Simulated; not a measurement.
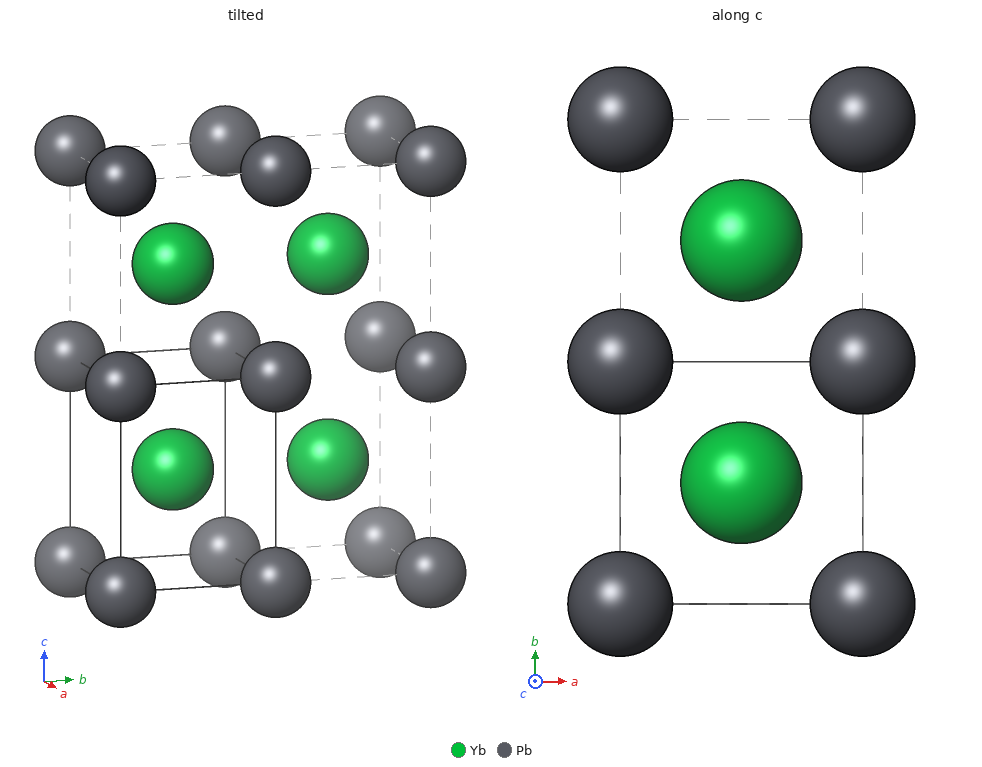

Structure drawing (spheres-only), viewed slightly off an axis and along the c axis. The drawing covers 1×2×2 cells, and the solid lines enclose one conventional unit cell. Cell: a = 3.600 Å, b = 3.600 Å, c = 4.627 Å, α = 90.00°, β = 90.00°, γ = 90.00°.

Summary of the structure:

- The solid is YbPb.
- It takes space group P4/mmm (No. 123) on a primitive tetragonal lattice.
- Type of structure: CuAu (L1₀) type.
- In the cell are 1 Yb, 1 Pb, which makes 1 formula unit.
- Yb is linked to eight Pb and four Yb in a cuboctahedral arrangement (about 3.4 Å to Pb, 3.6 Å to Yb). Each Pb has eight Yb and four Pb in a cuboctahedral arrangement (about 3.4 Å to Yb, 3.6 Å to Pb).

Provenance: a structure listed in the Materials Project. The cell was then strained or its atoms displaced on purpose. A calculation with the program used it as input.

At this level of theory the cell isn't at rest (stretched, at -5 GPa), so its distances can differ from those at equilibrium, the more so the softer the solid.

Timing: the run behind this (2 atoms in its input) needed 1.8 min of wall time on one thread (processor not recorded). The program was a development build.
